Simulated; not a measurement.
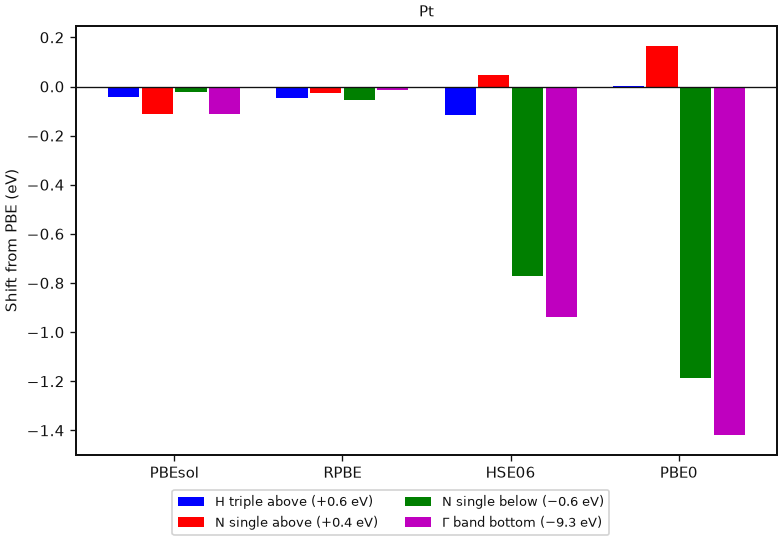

Levels near the Fermi level of bcc Pt, space group Im-3m (No. 229), 1 atom in the primitive cell (cubic a = 3.168 Å), a metal, by five methods on one cell, as shifts from PBE. Each level is counted from the Fermi level of its run and named by k point, degeneracy (spin aside) and side; the legend gives its PBE energy; the band bottom is the lowest valence level above the core-like shells.

**Which method departs most from PBE, and how?**

PBE0: it moves H triple above by 0.00 eV, N single above by +0.17 eV, N single below by −1.19 eV and Γ band bottom by −1.42 eV. Exact exchange pushes filled levels down from the Fermi level and so widens the occupied bands.

**How does the occupied bandwidth compare?**

The Fermi level lies 9.33 eV (PBE), 9.44 eV (PBEsol), 9.34 eV (RPBE), 10.27 eV (HSE06) and 10.75 eV (PBE0) above the band bottom.

```csv
method,H triple above (eV),N single above (eV),N single below (eV),Γ band bottom (eV)
PBE,0.64,0.39,−0.56,−9.33
PBEsol,0.59,0.28,−0.58,−9.44
RPBE,0.59,0.36,−0.61,−9.34
HSE06,0.52,0.44,−1.33,−10.27
PBE0,0.64,0.56,−1.75,−10.75
```

Settings. PBE: built-in PAW, 12×12×12 k mesh, 420 eV cutoff, Gaussian smearing of 0.027 eV. PBEsol: built-in PAW, 12×12×12 k mesh, 420 eV cutoff, Fermi-Dirac smearing of 0.05 eV. RPBE: built-in PAW, 12×12×12 k mesh, 420 eV cutoff, Fermi-Dirac smearing of 0.05 eV. HSE06: built-in PAW, 8×8×8 k mesh, 420 eV cutoff, Fermi-Dirac smearing of 0.05 eV. PBE0: built-in PAW, 8×8×8 k mesh, 420 eV cutoff, Fermi-Dirac smearing of 0.05 eV. No run carries moments or holds spin-orbit coupling.

Spin-orbit coupling is left out, which matters for Pt. This isn't the form of Pt at room conditions, which is fcc. PBEsol, RPBE, HSE06 and PBE0: the PAW data sets were made with another functional. HSE06 and PBE0: the k mesh is thin for exact exchange. PBE0: unscreened exact exchange wrongly thins out the states at the Fermi level of a metal. The meshes or smearings differ, which moves the Fermi levels.

Wall times: PBE single point, 0.51 s on 2 threads; PBEsol band structure, 1.1 s on 2 threads; RPBE band structure, 1.1 s on 2 threads; HSE06 single point, 12 s on one NVIDIA H100 GPU, with 2 threads; PBE0 single point, 14 s on one NVIDIA H100 GPU, with 2 threads. They ran on 2 threads of various AMD EPYC, Arm Neoverse and Intel Xeon processors, plus one NVIDIA H100 GPU for 2 of the runs. This isn't a like-for-like benchmark. The hosts were shared, so the times are rough. The program was a development build.
